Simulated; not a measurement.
Start from this file.

```xyz
9
Lattice="3.1296 0.0000 0.0000 -1.5648 2.7103 0.0000 0.0000 0.0000 17.2441" Properties=species:S:1:pos:R:3 pbc="T T T"
Mo    0.0000    0.0000    5.7429
Se    0.0000    1.8068    4.0782
Se    1.5648    0.9034    1.6692
Mo    1.5648    0.9034   11.4909
Se    0.0000    0.0000    9.8263
Se    0.0000    1.8068    7.4173
Mo    0.0000    1.8068   17.2389
Se    1.5648    0.9034   15.5743
Se    0.0000    0.0000   13.1653
```

Question: What does this file describe?

Answer: Chemical formula MoSe₂. Its lattice is rhombohedral (trigonal R), its space group R3m (No. 160). Counting shared atoms by their share gives 3 Mo, 6 Se, or 9 atoms. About every Mo there are six Se in a trigonal prismatic arrangement at 2.46 Å. Se bonds to three Mo in a trigonal pyramidal arrangement at 2.46 Å. Not all metal-metal contacts are counted. The bonds build MoSe2 layers parallel to (001).

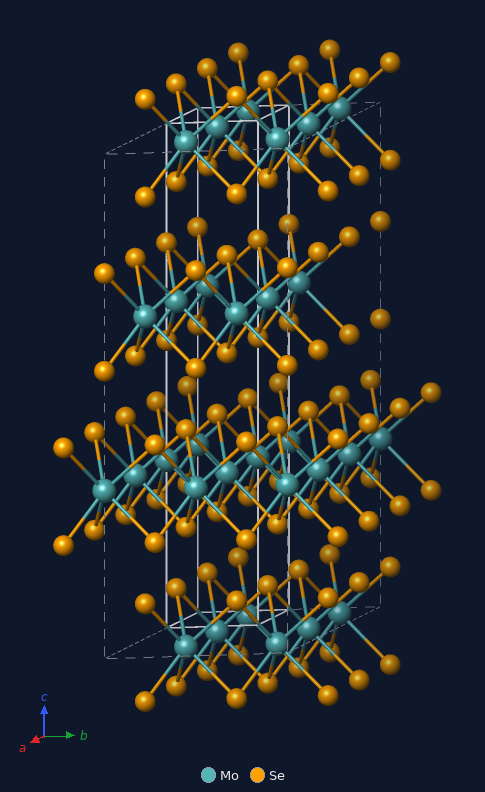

A ball-and-stick rendering, viewed slightly off an axis. A 3×2×1 array of cells is drawn; the conventional unit cell has the solid edges. Some atoms of the next cells are drawn as well. Colours: molybdenum teal, selenium orange.

The model was built from a structure listed in the Materials Project. It was relaxed with DFT PBEsol, scalar-relativistic, plane waves, PAW under a constraint or pressure on the cell, so some stress remains.

At this level of theory the cell isn't at rest (compressed, at 20 GPa), so its distances can differ from those at equilibrium, the more so the softer the solid.

Time and hardware: the run behind this (3 atoms in its input) took 99 s on one thread (processor not recorded). The program was a development build.
